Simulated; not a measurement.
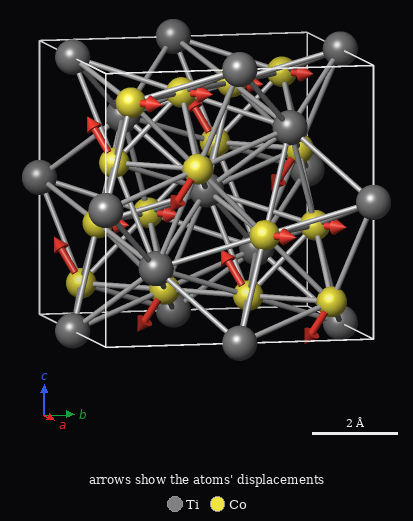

Normal modes of solid TiCo$_{2}$ relaxed at 6 GPa, at the zone centre. The optical levels lie at 31 (×3), 172 (×3), 218 (×2), 250 (×3), 319 (×3), 415 cm⁻¹. One mode is drawn. The red arrows are the displacements of the atoms (eigenvector over the root of the mass), of arbitrary overall length and sign. A ball-and-stick model of the conventional cell (4 times the calculation's cell), seen slightly off an axis. Lengths and directions refer to the drawn axes.

All numbers below come from DFT PBEsol, scalar-relativistic, plane waves, PAW. Settings: plane-wave cutoff 420 eV; k-point mesh 10 × 10 × 10; occupations fermi dirac; smearing width 0.15 eV; target pressure 6 GPa; no spin polarisation.

The frequencies depend somewhat on the k-mesh and the smearing.

Question: Which of these frequencies is the drawn mode's?

Answer: The level at 31 cm⁻¹. This is the T₂u mode (triply degenerate; one member of the set is drawn), the lowest optical level, silent by symmetry (neither infrared- nor Raman-active). The Ti atoms stay at rest; atoms of one kind move against one another, with no net shift of their sublattice.

Limits of the set-up: an element that often carries a moment was run without spin polarisation.

Timing: the PBEsol phonon run behind this needed 4.3 min of wall time on 2 threads of Arm Neoverse V2, with a peak memory of 3.6 GiB. Command: `dft run input.yaml --threads 2 --pin off --max-ram 6144MiB --backend cpu --events-out ev --progress --plain --runs-dir out`. The host was shared with other jobs. The program was a development build.
